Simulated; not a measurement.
HgS

```xyz
8
Lattice="5.5815 0.0000 0.0000 0.0000 5.5815 0.0000 0.0000 0.0000 5.5815" Properties=species:S:1:pos:R:3 pbc="T T T"
Hg    0.0000    0.0000    0.0000
Hg    2.7908    2.7908    0.0000
Hg    2.7908    0.0000    2.7908
Hg    0.0000    2.7908    2.7908
S     2.7908    0.0000    0.0000
S     0.0000    2.7908    0.0000
S     0.0000    0.0000    2.7908
S     2.7908    2.7908    2.7908
```

Space group Fm-3m; a structure from a database of computed crystals, not necessarily the ambient phase; computed pressure about −5 GPa in this cell.

Theory: Kohn-Sham DFT of a periodic cell, PBEsol, built-in PAW.

The density is the valence pseudo-density of a PAW calculation; it isn't the true density close to the nuclei.

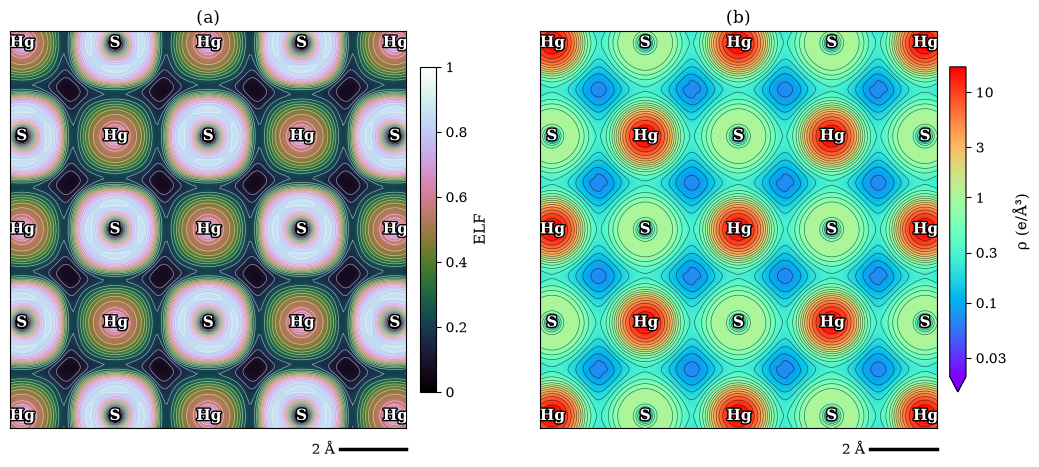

Figure 1. (a) ELF; (b) valence electron density on the (100) plane of the conventional cell.

**Interpret the plot.**

Atoms in the plane: Hg and S.
Hg–S (2.79 Å): the density is about 0.29 e/Å³ at the midpoint; the ELF peaks at about 0.85 in the valence shell of S, 0.8 Å from its nucleus, and drops to about 0.20 between the two atoms.
Between the atoms the lowest density in this plane is 0.07 e/Å³.
The features right at Hg lie inside the PAW spheres, where the map follows smoothed inner orbitals and isn't to be read closely.

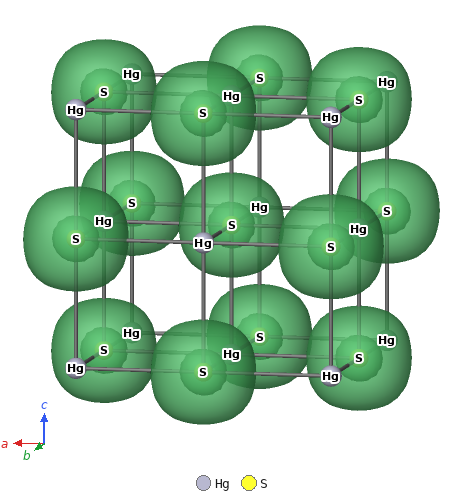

Figure 2. Isosurface of the electron localisation function at 0.65 (green), seen at an oblique angle. Only the valence region is drawn (cores and ρ < 0.01 e/Å³ removed). Sticks mark near contacts.

**Describe the localisation domains.**

The ELF exceeds this value in four regions wrapped around S (the valence shell of each), counted in one cell of 8 atoms. Regions shared between cells count once.

**Does the calculation give a band gap?**

It has no gap at the Fermi level in this calculation.

Run time: the PBEsol band structure behind this (2 atoms in its input) took 2 s of wall time on 2 threads of AMD EPYC 7R43 (Zen 3), with a peak memory of 0.38 GiB. Launch command: `dft run input.yaml --threads 2 --pin off --max-ram 5632MiB --backend cpu --events-out ev --progress --plain --runs-dir out`. The host was shared with other jobs. The program was a development build.
